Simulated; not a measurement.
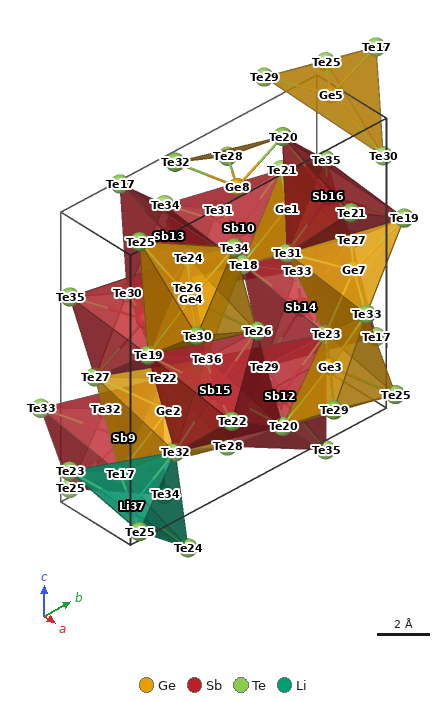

**Figure 1.** The structure as given in the input (polyhedral view of the cell of the calculation, seen slightly off an axis; polyhedra are completed across the faces of the cell; atoms are numbered from 1 in the order of the input). An atom can appear more than once, as a periodic image.

## LiGe8Sb8Te20: one change and its effect

System: LiGe8Sb8Te20 (defect cell, 37 atoms in the cell).
Method of run A: DFT PBE, scalar-relativistic, plane waves, PAW, spin-polarised.

The structure derives from a Materials Project entry. Text and figures count atoms from 1; the logs count them from 0 in places.

**Input, run A**
```yaml
crystal:
  lattice:
    - [6.847295, 0.0, 6.847609]
    - [-6.830977, 6.132012, 6.847609]
    - [-6.830977, -6.132012, 6.847609]
  atoms:
    - { symbol: Ge, position: [0.4747643149, 0.7533142284, 0.7255976748] }
    - { symbol: Ge, position: [0.5142337867, 0.2793838008, 0.2594717505] }
    - { symbol: Ge, position: [0.9885944055, 0.7820981395, 0.2438077045] }
    - { symbol: Ge, position: [0.9833880498, 0.2396043063, 0.7328289381], spin: 0.2 }
    - { symbol: Ge, position: [0.2926717749, 0.9747071168, 0.9881720409] }
    - { symbol: Ge, position: [0.300139028, 0.4336664748, 0.4827391796] }
    - { symbol: Ge, position: [0.78200345, 0.9315799806, 0.4745313269] }
    - { symbol: Ge, position: [0.7992300892, 0.4713292217, 0.9837931796] }
    - { symbol: Sb, position: [0.1207741631, 0.2140166323, 0.1385173975] }
    - { symbol: Sb, position: [0.1130274808, 0.6663569701, 0.6479751257] }
    - { symbol: Sb, position: [0.6230867779, 0.1603088648, 0.6469383498] }
    - { symbol: Sb, position: [0.6126361171, 0.6898628942, 0.1302291668] }
    - { symbol: Sb, position: [0.3834819538, 0.3185292762, 0.8241983261] }
    - { symbol: Sb, position: [0.3833454325, 0.8357927972, 0.3340401112] }
    - { symbol: Sb, position: [0.9145652848, 0.3546958185, 0.3535006708], spin: 0.09 }
    - { symbol: Sb, position: [0.8847175079, 0.8031396197, 0.8081804602], spin: 0.08 }
    - { symbol: Te, position: [0.4240037123, 0.1157465499, 0.1056939551] }
    - { symbol: Te, position: [0.4154818518, 0.5965329718, 0.5983109413] }
    - { symbol: Te, position: [0.9122409481, 0.0931337098, 0.5982223213] }
    - { symbol: Te, position: [0.910846757, 0.6187173305, 0.1037515079] }
    - { symbol: Te, position: [0.2129333623, 0.8034079416, 0.7982539588] }
    - { symbol: Te, position: [0.2331128288, 0.3329938744, 0.3036003671] }
    - { symbol: Te, position: [0.7088686473, 0.841295422, 0.2863469825] }
    - { symbol: Te, position: [0.7167432252, 0.3015655583, 0.8057448137], spin: 0.2 }
    - { symbol: Te, position: [0.0284143162, 1.0274830697, 1.0377975906] }
    - { symbol: Te, position: [0.0293506542, 0.4842722881, 0.5137043663] }
    - { symbol: Te, position: [0.5154882864, 0.993462483, 0.511090402] }
    - { symbol: Te, position: [0.5279169039, 0.5071741112, 1.031466015] }
    - { symbol: Te, position: [0.2941295449, 0.7142757608, 0.1721359939] }
    - { symbol: Te, position: [0.299173528, 0.1780430279, 0.6818235535] }
    - { symbol: Te, position: [0.7813057013, 0.6716547167, 0.6573767109] }
    - { symbol: Te, position: [0.8190502345, 0.2236683469, 0.1883064677] }
    - { symbol: Te, position: [0.0963538342, 0.8954682038, 0.3868708485] }
    - { symbol: Te, position: [0.0903817322, 0.3809259819, 0.8592224476], spin: 0.2 }
    - { symbol: Te, position: [0.6034232402, 0.8710393073, 0.85785464] }
    - { symbol: Te, position: [0.6179826352, 0.4002618332, 0.3974359113] }
    - { symbol: Li, position: [0.7121251786, 0.0842998758, 1.0522528183], spin: 0.2 }
magnetization:
  spin_polarized: true
basis:
  ecutwfc: 420
  fft_grid_basis: typed
kpoints:
  mp_grid: { grid: [1, 1, 1] }
hamiltonian:
  xc: pbe
  pseudopotentials: { kind: paw }
scf:
  occupations: { method: gaussian, width: 0.05 }
output:
  forces: true
  stress: false
  eigenvalues: true
  bader: true
  write_density: true
  volumetric_format: npy
  populations: true
```

Launched with:
```bash
dft run input.yaml --threads 8 --pin off --max-ram 16384MiB --backend cpu --events-out ev --progress --plain --runs-dir out
```

Hardware: 8 threads of Intel Xeon (Granite Rapids), 32 GiB of memory available, shared host.

**Output, shortened to warnings, some set-up lines, iterations and results (run A)**
```
Basis set: ecut = 420 eV, 22449 PW (Γ), exchange–correlation on 144×160×160 points (8 copies of the dense FFT grid, shifted against one another)
Symmetry: 1 space group operations
k-points: 1
Initial density: superposition of atomic densities (chi_scale 0.1, normalization cell, long waves kept (reshape's long-wave potential 0.09 eV rms))
[...]
SCF iter   1: F=—  HF=-226044.368681 eV  |F-HF|=—  |Δ(HF+E_count)|=         —  Δρ=9.68e-3 (↑9.33e-3 ↓9.68e-3)  dr2=8.89e0  dr2_m=2.16e-1  M=0.145 μB ∫|m|=0.204 μB  β_m=0.30  …
SCF iter   2: F=—  HF=-226043.799899 eV  |F-HF|=—  |Δ(HF+E_count)|=   5.69e-1  Δρ=7.44e-3 (↑7.15e-3 ↓7.44e-3)  dr2=5.84e0  dr2_m=1.07e-1  M=0.167 μB ∫|m|=0.213 μB  β_m=0.30  …
SCF iter   3: F=—  HF=-226042.842818 eV  |F-HF|=—  |Δ(HF+E_count)|=   9.57e-1  Δρ=3.03e-3 (↑2.78e-3 ↓3.03e-3)  dr2=5.32e-1  dr2_m=5.34e-2  M=0.169 μB ∫|m|=0.207 μB  β_m=0.30  …
SCF iter   4: F=—  HF=-226042.815783 eV  |F-HF|=—  |Δ(HF+E_count)|=   2.70e-2  Δρ=2.15e-3 (↑1.96e-3 ↓2.15e-3)  dr2=3.50e-1  dr2_m=2.66e-2  M=0.186 μB ∫|m|=0.219 μB  β_m=0.30  …
SCF iter   5: F=—  HF=-226042.786920 eV  |F-HF|=—  |Δ(HF+E_count)|=   2.89e-2  Δρ=1.39e-3 (↑1.39e-3 ↓1.39e-3)  dr2=5.35e-2  dr2_m=1.32e-2  M=0.207 μB ∫|m|=0.236 μB  β_m=0.30  …
[... 21 lines ...]
SCF iter  27: F=—  HF=-226042.786958 eV  |F-HF|=—  |Δ(HF+E_count)|=   1.08e-6  Δρ=4.05e-6 (↑4.05e-6 ↓4.03e-6)  dr2=1.86e-8  dr2_m=1.70e-7  M=0.917 μB ∫|m|=1.068 μB  β_m=0.78  …
SCF iter  28: F=—  HF=-226042.786959 eV  |F-HF|=—  |Δ(HF+E_count)|=   5.66e-7  Δρ=1.68e-6 (↑1.68e-6 ↓1.67e-6)  dr2=1.97e-9  dr2_m=2.94e-8  M=0.915 μB ∫|m|=1.064 μB  β_m=0.88  …
SCF iter  29: F=—  HF=-226042.786959 eV  |F-HF|=—  |Δ(HF+E_count)|=   8.85e-8  Δρ=9.25e-7 (↑9.25e-7 ↓9.14e-7)  dr2=5.09e-10  dr2_m=8.86e-9  M=0.915 μB ∫|m|=1.065 μB  β_m=0.92 …
SCF iter  30: F=-226042.786959 eV  HF=-226042.786959 eV  |F-HF|=1.14e-9  |Δ(HF+E_count)|=   3.57e-8  Δρ=2.21e-7 (↑2.21e-7 ↓2.18e-7)  dr2=9.13e-11  dr2_m=5.00e-10  M=0.916 μB …
SCF 1 converged in 30 iterations: F = -226042.786959 eV  dr2 = 9.13e-11
SCF converged after 30 iterations
Magnetization: 0.9156 μB (277.9578 up, 277.0422 down)
Absolute magnetization: 1.0712 μB (∫|ρ↑−ρ↓|, with the PAW one-centre terms)
Spin contamination: 0.0029 ħ² per cell (⟨S²⟩ above its minimum at these occupations)
Per-site moments (μB) at R_I (Å): [(0.0106414991269672, 1.1231698821456824), (0.010496747003537353, 1.1140941161075288), (0.005150447609140426, 1.113007480302771), (0.013333053398665503, 1.1515723963881692), (0.0018596475000084165, 1.1314534327866708), (0.004135797324479664, 1.1302838854544448), …
Free energy (F): -226042.786959 eV
Harris-Foulkes:  -226042.786959 eV  (|F-HF|=1.14e-9)
Internal energy: -226042.780592 eV  (E = F + TS)
E sigma→0 (E₀):  -226042.783775 eV
Entropy (-TS):   -0.006366 eV (-0.172 meV/atom)
Fermi energy:    8.564272 eV
--- Per-component energies (eV) ---
  E_band       = -8140.977110
  E_kinetic    = 6159.537628
  E_local      = -61425.895784  (includes V_loc(G=0)·N_el)
  E_nonlocal   = -34.173239
  E_hartree    = 32258.506402
  E_xc         = -4206.601632
  E_vxc        = -3377.776468  (∫ρ·V_xc dr)
  E_paw        = -145979.698452  (= ΣΔE_a)
  E_vpaw       = -13979.681131  (= ΣTr[D̂ρ^β])
  E_aug_tail   = -0.001241  (compensation charges beyond the density's cutoff)
  E_ewald      = -52814.454274
  E_smearing   = -0.006366  (= −TS)
[...]
```

Run B used a changed input.

**The two runs side by side**

```tsv
quantity	run A	run B
outcome	converged	converged
free energy per atom (eV)	−6109.2645	−6109.4942
gap on the mesh (eV)	0.12	0.48
net moment of the cell (μB)	0.92	0.00
absolute moment of the cell (μB)	1.07	0.00
largest force (eV/Å)	0.040	0.373
SCF iterations	30	14
irreducible k-points	1	1
plane waves at Γ	22449	22449
wall time (shared host)	40 s	34 s
```

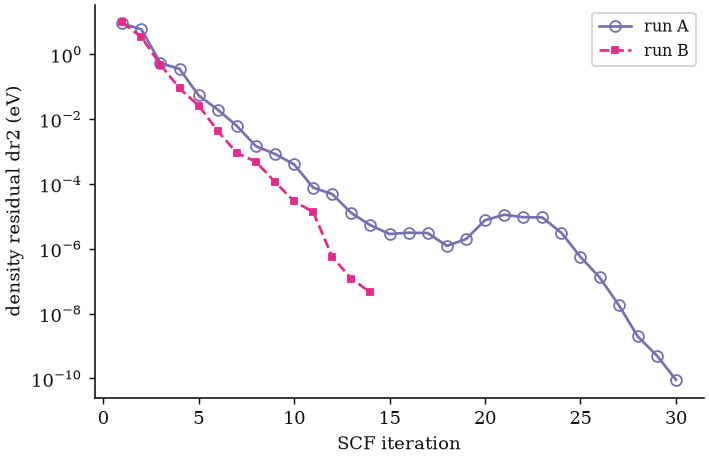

**Figure 2.** Convergence of the two runs: density residual dr2 against the SCF iteration. Run A takes 30 iterations in all, and run B takes 14.

What was changed in the input?

The change (lines with − go, lines with + come):
```diff
+total_charge: 1
```

The total energies belong to different systems, so their difference says nothing on which is more stable or more accurate. The gap on the mesh goes from 0.12 to 0.48 eV. The net moment of the cell goes from 0.92 to 0.00 μB. The largest force goes from 0.040 to 0.373 eV/Å. A charged cell is computed with a uniform neutralising background, so its energy and pressure depend on the cell and aren't those of a real crystal. The SCF takes 14 iterations against 30.

**Output, shortened to warnings, some set-up lines, iterations and results (run B)**
```
WARN: the starting moments were not kept: the SCF closed with an absolute magnetisation of 9.6e-5 μB, where they sum to 0.97 μB in size (6 sites). That is at most 0.1 of that sum. Measured as dr2_m measures the in/out step, that magnetisation stands 6.7e-11 eV from none, at or under the dr2_threshold of 1.0e-7 eV: it is no larger than a step whose dr2_m would equal this threshold. The system may …
Basis set: ecut = 420 eV, 22449 PW (Γ), exchange–correlation on 144×160×160 points (8 copies of the dense FFT grid, shifted against one another)
Symmetry: 1 space group operations
k-points: 1
Initial density: superposition of atomic densities (chi_scale 0.1, normalization cell, long waves kept (reshape's long-wave potential 0.09 eV rms))
[...]
SCF iter   1: F=—  HF=-226052.946540 eV  |F-HF|=—  |Δ(HF+E_count)|=         —  Δρ=1.01e-2 (↑9.22e-3 ↓1.01e-2)  dr2=9.56e0  dr2_m=2.17e-1  M=0.000 μB ∫|m|=0.116 μB  β_m=0.30  …
SCF iter   2: F=—  HF=-226051.797186 eV  |F-HF|=—  |Δ(HF+E_count)|=    1.15e0  Δρ=7.11e-3 (↑6.47e-3 ↓7.11e-3)  dr2=3.37e0  dr2_m=1.08e-1  M=0.000 μB ∫|m|=0.090 μB  β_m=0.30  …
SCF iter   3: F=—  HF=-226051.298470 eV  |F-HF|=—  |Δ(HF+E_count)|=   4.99e-1  Δρ=3.66e-3 (↑3.35e-3 ↓3.66e-3)  dr2=4.76e-1  dr2_m=5.36e-2  M=0.000 μB ∫|m|=0.070 μB  β_m=0.30  …
SCF iter   4: F=—  HF=-226051.273827 eV  |F-HF|=—  |Δ(HF+E_count)|=   2.46e-2  Δρ=1.86e-3 (↑1.77e-3 ↓1.86e-3)  dr2=8.84e-2  dr2_m=2.67e-2  M=0.000 μB ∫|m|=0.054 μB  β_m=0.30  …
SCF iter   5: F=—  HF=-226051.278178 eV  |F-HF|=—  |Δ(HF+E_count)|=   4.35e-3  Δρ=1.23e-3 (↑1.23e-3 ↓1.22e-3)  dr2=2.61e-2  dr2_m=1.33e-2  M=0.000 μB ∫|m|=0.042 μB  β_m=0.30  …
[... 5 lines ...]
SCF iter  11: F=—  HF=-226051.286036 eV  |F-HF|=—  |Δ(HF+E_count)|=   4.55e-4  Δρ=7.33e-6 (↑7.17e-6 ↓7.33e-6)  dr2=1.36e-5  dr2_m=8.82e-9  M=0.000 μB ∫|m|=0.001 μB  β_m=0.75  …
SCF iter  12: F=—  HF=-226051.286040 eV  |F-HF|=—  |Δ(HF+E_count)|=   3.44e-6  Δρ=2.04e-6 (↑1.99e-6 ↓2.04e-6)  dr2=5.62e-7  dr2_m=6.14e-9  M=0.000 μB ∫|m|=0.000 μB  β_m=0.83  …
SCF iter  13: F=—  HF=-226051.286040 eV  |F-HF|=—  |Δ(HF+E_count)|=   4.31e-7  Δρ=9.98e-7 (↑9.98e-7 ↓9.55e-7)  dr2=1.19e-7  dr2_m=1.59e-9  M=0.000 μB ∫|m|=0.000 μB  β_m=0.88  …
SCF iter  14: F=-226051.286040 eV  HF=-226051.286040 eV  |F-HF|=1.75e-9  |Δ(HF+E_count)|=   6.54e-8  Δρ=5.31e-7 (↑5.07e-7 ↓5.31e-7)  dr2=4.50e-8  dr2_m=3.23e-10  M=0.000 μB …
SCF 1 converged in 14 iterations: F = -226051.286040 eV  dr2 = 4.50e-8
WARN: the starting moments were not kept: the SCF closed with an absolute magnetisation of 9.6e-5 μB, where they sum to 0.97 μB in size (6 sites). That is at most 0.1 of that sum. Measured as dr2_m measures the in/out step, that magnetisation stands 6.7e-11 eV from none, at or under the …
SCF converged after 14 iterations
Magnetization: 0.0000 μB (277.0000 up, 277.0000 down)
Absolute magnetization: 0.0001 μB (∫|ρ↑−ρ↓|, with the PAW one-centre terms)
Spin contamination: 0.0000 ħ² per cell (⟨S²⟩ above its minimum at these occupations)
[...]
```

For both runs: So coarse a mesh can miss the band edges, so the true gap of this method can be much smaller, or zero. The k-point mesh is coarse for a cell of this size, so the results may not be converged. For run A: Warnings: the state was not tested for a lower one. For run B: Warnings: some starting moments were not kept. The cell is charged and computed with a neutralising background, so its energy and pressure depend on the cell and aren't those of a real crystal.
